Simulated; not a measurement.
**LiCl: 6 runs along one coordinate**

System: LiCl (I4mm, 2 atoms in the cell).
Method: DFT PBE, scalar-relativistic, plane waves, PAW, no spin polarisation.

The 6 runs differ only in the geometry, by a shift of atoms along one path in a fixed cell. The shift s is measured from run 4: Li1 moves along the Cartesian direction (0.00, 1.00, 0.00). The structure derives from an entry of the Crystallography Open Database.

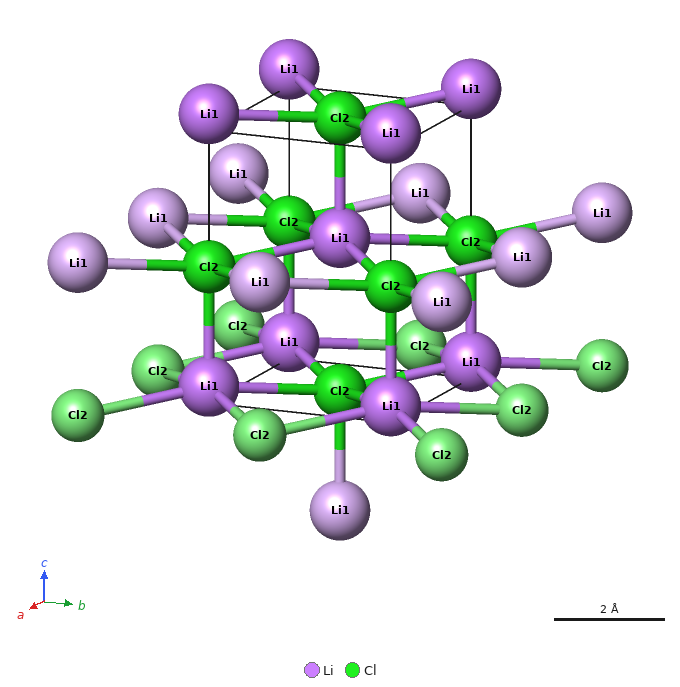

Figure 1. The structure of run 4 (ball-and-stick view of the cell 2 times as large as that of the calculation, set on its symmetry axes, seen slightly off an axis; neighbours outside the cell are drawn fainter; atoms are numbered from 1 in the order of the input). An atom can appear more than once, as a periodic image.

**Input of run 4**
```yaml
crystal:
  lattice:
    - [0.0, 2.56476, 2.56476]
    - [2.56476, 0.0, 2.56476]
    - [2.56476, 2.56476, 0.0]
  atoms:
    - { symbol: Li, position: [0.0609218796, -0.0609218796, 0.0609218796] }
    - { symbol: Cl, position: [0.5, 0.5, 0.5] }
basis:
  ecutwfc: 420
kpoints:
  mp_grid: { grid: [8, 8, 8] }
hamiltonian:
  xc: pbe
scf:
  occupations: { method: gaussian, width: 0.05 }
output:
  forces: true
  stress: true
  eigenvalues: true
```

Command:
```bash
dft run input.yaml --threads 1 --pin off --max-ram 2560MiB --backend cpu --events-out ev --progress --plain --runs-dir out
```

Lattice vectors (Å) and fractional positions of run 4:
```
   0.000000    2.564760    2.564760
   2.564760    0.000000    2.564760
   2.564760    2.564760    0.000000
Li  0.060922 -0.060922  0.060922
Cl  0.500000  0.500000  0.500000
```

Run 2 differs from it as follows:
```diff
-    - { symbol: Li, position: [0.0609218796, -0.0609218796, 0.0609218796] }
+    - { symbol: Li, position: [-0.0487375037, 0.0487375037, -0.0487375037] }
```

**Results, with one run withheld**

```csv
run,shift s of Li1 (Å),"free energy per atom, from the lowest run given (meV)",pressure (GPa),gap on the mesh (eV),force along the path (eV/Å)
1,−0.8125,96.78,4.30,6.18,1.270
2,−0.5625,?,?,?,?
3,−0.2500,0.00,0.44,6.33,−0.043
4,0.0000,23.56,1.68,6.27,−0.418
5,0.0625,39.62,2.34,6.25,−0.621
6,0.1250,63.16,3.20,6.22,−0.899
```

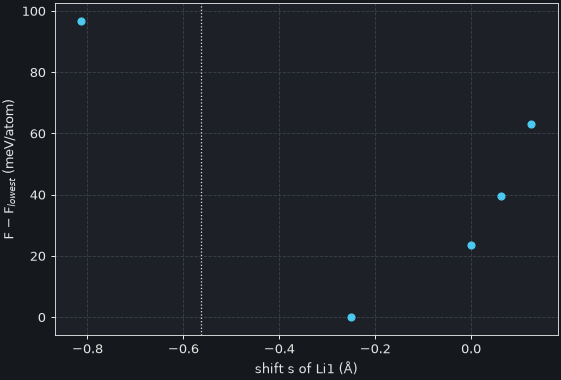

Figure 2. Free energy per atom of the runs given; the dotted line marks run 2.

Estimate the energy of run 2 from the others.

A cubic polynomial in the coordinate, fitted to the 5 runs given, misses them by at most 0.67 meV per atom. With x = s + 0.1750, it reads F = 0.21731 + 36.982 x + 484.37 x² + 296.1 x³ (meV per atom). At run 2 it gives 41.39 meV per atom, and the run itself gives 12.93. The slope of the fit gives a force −dF/ds of 0.410 eV/Å along the path (summed over the atoms that move), and the printed forces give 0.271 eV/Å. The fit has its minimum at s = −0.2146 Å. The fit misses that run by 28.46 meV per atom. The gap on the mesh lies between 6.18 eV (run 1) and 6.33 eV (run 3); run 2 has 6.29 eV. These are gaps of this functional on this mesh, which can miss the band edges; they aren't the measured gap.

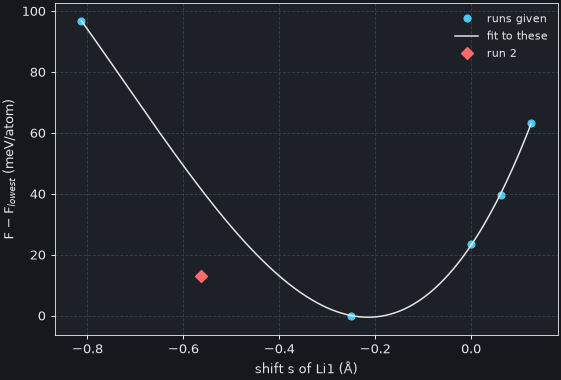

Figure 3. The fit and the withheld run.

**Output, shortened to warnings, some set-up lines, iterations and results (run 2)**
```
Basis set: ecut = 420 eV, 645 PW (Γ), exchange–correlation on 50×50×50 points (8 copies of the dense FFT grid, shifted against one another)
Symmetry: 8 space group operations
k-points: 59 of 512 (time reversal used)
Initial density: superposition of atomic densities (neutral atoms: chi_scale 0, normalization atom), corrected by the library's trained network
[...]
SCF iter   1: F=—  HF=-1287.806319 eV  |F-HF|=—  |Δ(HF+E_count)|=         —  Δρ=3.04e-4  dr2=2.30e-5  ethr=1.77e-3  ⟨swp⟩=6.7  Hψ=3874  notcnv=0
SCF iter   2: F=—  HF=-1287.806238 eV  |F-HF|=—  |Δ(HF+E_count)|=   8.11e-5  Δρ=1.46e-4  dr2=7.23e-6  ethr=2.30e-7  ⟨swp⟩=2.6  Hψ=1356  notcnv=0
SCF iter   3: F=—  HF=-1287.806223 eV  |F-HF|=—  |Δ(HF+E_count)|=   1.48e-5  Δρ=6.41e-5  dr2=9.90e-7  ethr=7.23e-8  ⟨swp⟩=2.0  Hψ=765  notcnv=0
SCF iter   4: F=-1287.806222 eV  HF=-1287.806222 eV  |F-HF|=1.48e-8  |Δ(HF+E_count)|=   6.18e-7  Δρ=1.57e-5  dr2=7.46e-8  ethr=9.90e-9  ⟨swp⟩=2.3  Hψ=706  notcnv=0
SCF iter   5: F=-1287.806222 eV  HF=-1287.806222 eV  |F-HF|=2.19e-10  |Δ(HF+E_count)|=   1.65e-8  Δρ=2.79e-6  dr2=1.85e-9  ethr=7.46e-10  ⟨swp⟩=2.1  Hψ=716  notcnv=0
SCF iter   6: F=-1287.806222 eV  HF=-1287.806222 eV  |F-HF|=8.69e-11  |Δ(HF+E_count)|=  4.03e-10  Δρ=5.57e-7  dr2=9.69e-11  ethr=1.85e-11  ⟨swp⟩=1.4  Hψ=1547  notcnv=0
SCF 1 converged in 6 iterations: F = -1287.806222 eV  dr2 = 9.69e-11
SCF converged after 6 iterations
Free energy (F): -1287.806222 eV
Harris-Foulkes:  -1287.806222 eV  (|F-HF|=8.69e-11)
Internal energy: -1287.806222 eV  (E = F + TS)
E sigma→0 (E₀):  -1287.806222 eV
Fermi energy:    4.854821 eV
--- Per-component energies (eV) ---
  E_band       = -103.317646
  E_kinetic    = 184.020352
  E_local      = -327.450968  (includes V_loc(G=0)·N_el)
  E_nonlocal   = -4.697063
  E_hartree    = 95.797612
  E_xc         = -118.750425
  E_vxc        = -137.034034  (∫ρ·V_xc dr)
  E_paw        = -680.443690  (= ΣΔE_a)
  E_vpaw       = -9.751336  (= ΣTr[D̂ρ^β])
  E_aug_tail   = 0.000089  (compensation charges beyond the density's cutoff)
  E_ewald      = -436.282130
  E_smearing   = -0.000000  (= −TS)
  E_closure    = -0.000000  (closes the sum)
  Σ components = -1287.806222   (vs F -1287.806222, Δ=0.00e0)
--- Forces (eV/Å), atoms counted from 1 ---
  atom   1  Li    -0.00000000     0.27114031     0.00000000
  atom   2  Cl    -0.00000000    -0.27113477     0.00000000
  max |Σ_I F_I| component: 5.54e-6 eV/Å
--- Stress (GPa, compression-positive) ---
        0.255971      -0.000000       0.000000
       -0.000000       3.041046       0.000000
        0.000000       0.000000       0.255971
  P = ⅓ Tr σ = 1.1843 GPa (11.843 kbar)
```

Timing: 6 timed runs behind this (PBE single point; inputs of 2 atoms) took 1.3 s of wall time each, on one thread of Arm Neoverse V2. The hosts were shared with other jobs. The program was a development build.
